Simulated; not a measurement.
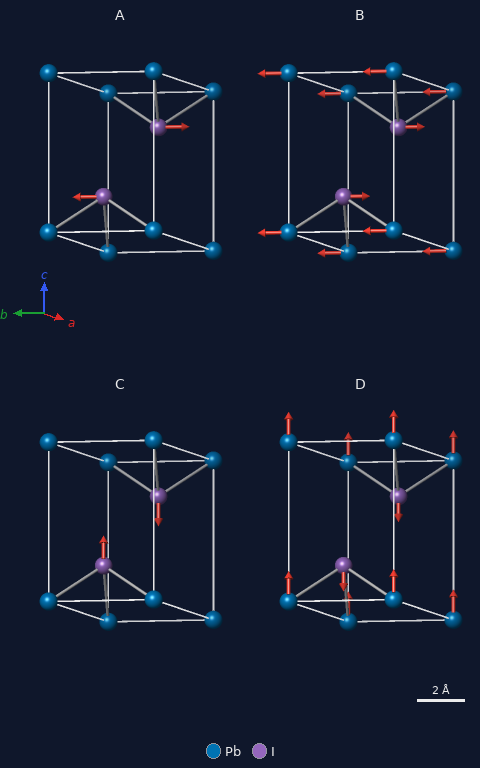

Four optical modes of crystalline PbI2 at the zone centre, in no order (one member of each degenerate set). The red arrows give the relative displacements of the atoms. Style: ball-and-stick. Shown: the cell of the calculation, from a free direction.

Method: DFT PBEsol, scalar-relativistic, plane waves, PAW. Set-up: plane-wave cutoff 420 eV; k-point mesh 9 × 9 × 4; occupations gaussian; smearing width 0.05 eV; no spin polarisation.

Frequencies are those without the non-analytic (LO–TO) term.

Q: Order them from the lowest to the highest frequency (imaginary ones first).

A: B (62 cm⁻¹), A (76 cm⁻¹), C (90 cm⁻¹), D (113 cm⁻¹). B, E_u: The Pb sublattice moves against the I sublattice, along b; the kinetic energy is shared as Pb 55 %, I 45 %. A, E_g: The Pb atoms stay at rest; all motion is along b; atoms of one kind move against one another, with no net shift of their sublattice. C, A₁g: The Pb atoms stay at rest; all motion is along c; atoms of one kind move against one another, with no net shift of their sublattice. D, A₂u: The Pb sublattice moves against the I sublattice, along c; the kinetic energy is shared as Pb 55 %, I 45 %.

The PBEsol phonon run behind this took 47 s of wall time on 2 threads of Arm Neoverse V2, with a peak memory of 0.65 GiB. Launch command: `dft run input.yaml --threads 2 --pin off --max-ram 5120MiB --backend cpu --events-out ev --progress --plain --runs-dir out`. The host was shared, and the program was a development build.
